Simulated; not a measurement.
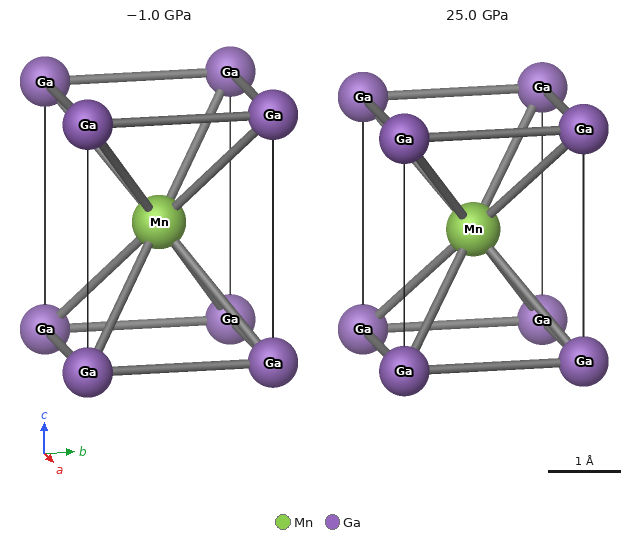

Solid MnGa (set up in P4/mmm), relaxed (cell and atoms) at several target pressures. The picture shows the first and the last member. The picture is a ball-and-stick view of the cell of the calculation, seen slightly off an axis.

Computed with an electronic-structure code: DFT PBEsol, scalar-relativistic, plane waves, PAW. Settings: plane-wave cutoff 420 eV; k-point mesh 16 × 16 × 12; occupations gaussian; smearing width 0.1 eV; collinear spin; cell and atoms relaxed; force threshold 0.008 eV/Å.

```tsv
pressure (GPa)	volume (Å³/atom)	a (Å)	c (Å)
−1.0	12.851	2.677	3.588
0.0	12.763	2.672	3.576
1.0	?	?	?
4.0	12.450	2.654	3.535
12.0	11.923	2.624	3.462
25.0	11.273	2.589	3.364
```

Estimate the missing row from the others, and compare with the calculation.

Murnaghan's form V = V₀(1 + B′P/B₀)^(−1/B′), with V₀ = 12.763 Å³ from the row at zero pressure, fits the other rows with B₀ = 151 GPa and B′ = 4.39 (largest miss 0.003 Å³). At 1.0 GPa it gives 12.763 × (1 + 4.39 × 1.0/151)^(−1/4.39) = 12.680 Å³ per atom. The calculation gives 12.680 Å³/atom (a = 2.667 Å, c = 3.564 Å). The estimate is right to the digits shown. From the first member to the last: Ga–Mn 2.608 → 2.486 Å, Ga–Ga 2.677 → 2.589 Å, Mn–Mn 2.677 → 2.589 Å.

The whole series:

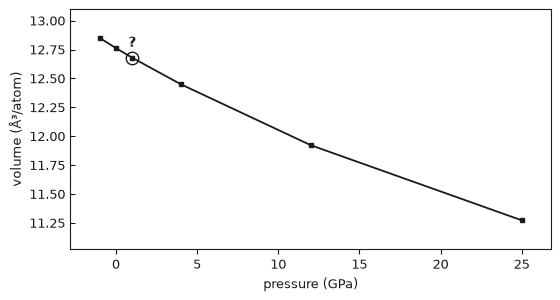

The cells carry a magnetic moment (2.4 to 2.1 μB per cell, summed over the sites, first to last member); only the order that this cell allows was tried.

Run times: 6 of the runs behind this (inputs of 2 atoms) took 93 s to 2.1 min of wall time each (median 1.7 min), on one thread (processor not recorded). For example: PBEsol cell relaxation, 2.1 min. The program was a development build.
